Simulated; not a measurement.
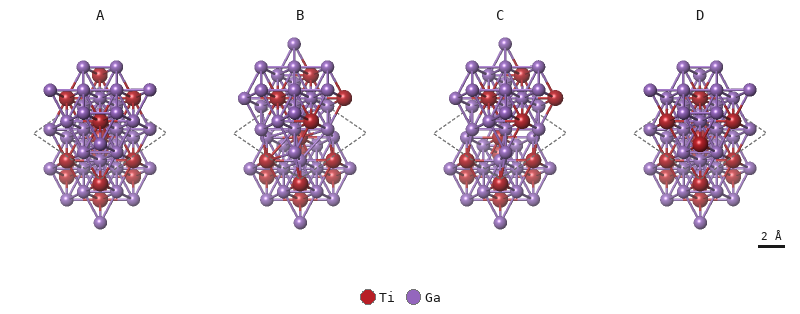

Frames of a one-coordinate scan of solid TiGa3 (I4/mmm). A ball-and-stick model of the layers on both sides of the dashed plane, seen obliquely from above.

Method: DFT PBEsol, scalar-relativistic, plane waves, PAW. Set-up: plane-wave cutoff 420 eV; k-point mesh 12 × 12 × 3; occupations gaussian; smearing width 0.15 eV; no spin polarisation. Energies (free energies at the smearing named) are counted from the relaxed crystal.

**Which coordinate changes from frame to frame?**

The crystal above a cut along the (0 0 1) plane of the conventional cell (between a plane of Ga/Ti below and one of Ga above, 2.17 Å apart) is slid rigidly by fractions of an in-plane lattice vector 5.30 Å long (a generalised stacking fault). In the frames the slip is 0.00 (A), 0.167 (B), 0.333 (C), 0.50 (D). One cut stands in each cell, which starts 17.4 Å high; nothing is relaxed, and the dashed outline marks the cut. Their energies are 0 mJ/m², 882 mJ/m², 1027 mJ/m², 253 mJ/m².

Cost: 4 of the runs behind this (PBEsol single point; inputs of 16 atoms) took 35 s to 2.6 min of wall time each, on 2 threads of AMD EPYC 7B13 (Zen 3). The hosts were shared with other jobs. The program was a development build.
